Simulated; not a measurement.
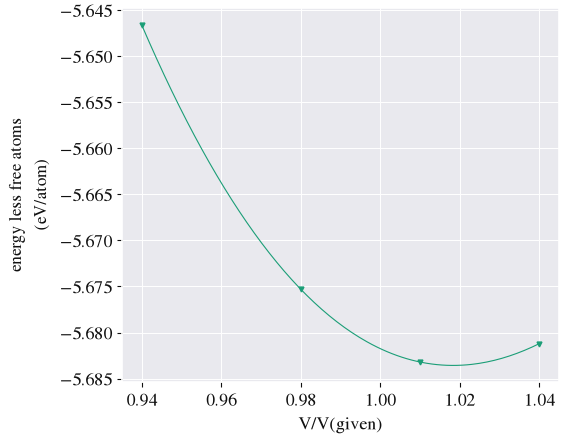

The figure shows the energy less free atoms against V/V(given) for TiSe₂, space group P-3m1 (No. 164).

Structure:
```
CELL_PARAMETERS angstrom
3.53600 0.00000 0.00000
-1.76800 3.06230 0.00000
0.00000 0.00000 6.00400
ATOMIC_POSITIONS crystal
Ti 0.00000 0.00000 0.00000
Se 0.33333 0.66667 0.25520
Se 0.66667 0.33333 0.74480
```

Computed with an electronic-structure code: periodic Kohn-Sham DFT of a crystal at fixed atoms, scaled to the stated factor times the given cell; pressure positive in compression, energy less spherical unpolarised free atoms. Level: PBE.

- method: all-electron LAPW
- relativity: scalar
- k mesh: 12×12×6
- occupations: Fermi–Dirac
- smearing width: 0.03 eV
- basis error target: 1 (meV/atom)
- nucleus: Gaussian

V(given) is 21.67 Å³/atom.

From this curve and the settings, what does the calculation give for the pressure at the same points?

The pressure falls from 7.485 GPa at V/V(given) 0.94 to −1.592 GPa at 1.04, and changes sign near 1.02.

```csv
V/V(given),pressure (GPa)
0.94,7.485
0.98,3.298
1.01,0.669
1.04,-1.592
```

Note: shape and atomic fractions are frozen while scaling, which makes layered, chain and framework solids too stiff.

Timing: 4 timed runs behind this (inputs of 3 atoms) took 70 to 74 s of wall time each, on one thread of Arm Neoverse V1. Launch command: `dft run input.yaml --threads 1 --pin off --max-ram 6144MiB --backend cpu --events-out ev --progress --plain --runs-dir out`. The hosts were shared, so the times are rough. The program was a development build.
